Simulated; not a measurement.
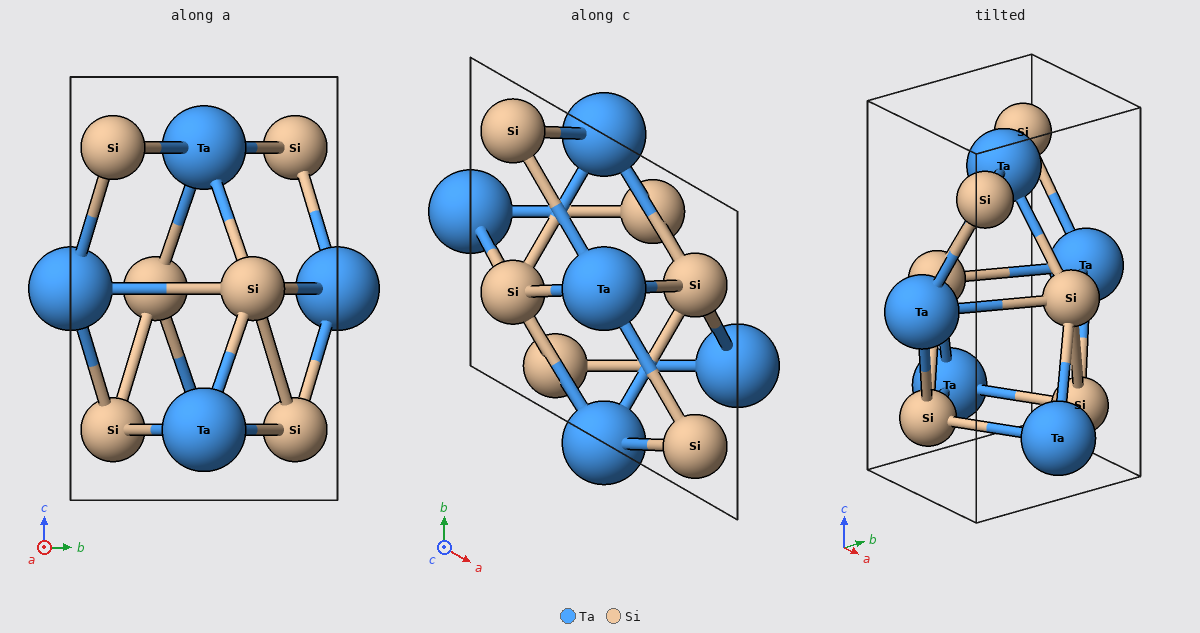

View along the a axis, along the c axis and slightly off an axis, drawn as a ball-and-stick model. Thin lines show the conventional unit cell, with boundary atoms drawn in all their periodic places.

What is this?

The structure is one of TaSi2. The structure has P6_222 (No. 180) symmetry and a primitive hexagonal lattice. Atoms per cell: 9 (3 Ta, 6 Si). Within bonding distance, the neighbour counts come to Ta 10 and Si 8. Not all metal-metal contacts are counted.

The structure was taken from a structure as deposited in the Crystallography Open Database. The picture shows the end point of a geometry optimisation with DFT PBE, scalar-relativistic, plane waves, PAW.

Cost: the PBE cell relaxation behind this (9 atoms in its input) needed 2.8 min of wall time on one thread of Arm Neoverse V1, with a peak memory of 0.57 GiB. The host was shared, and the program was a development build.
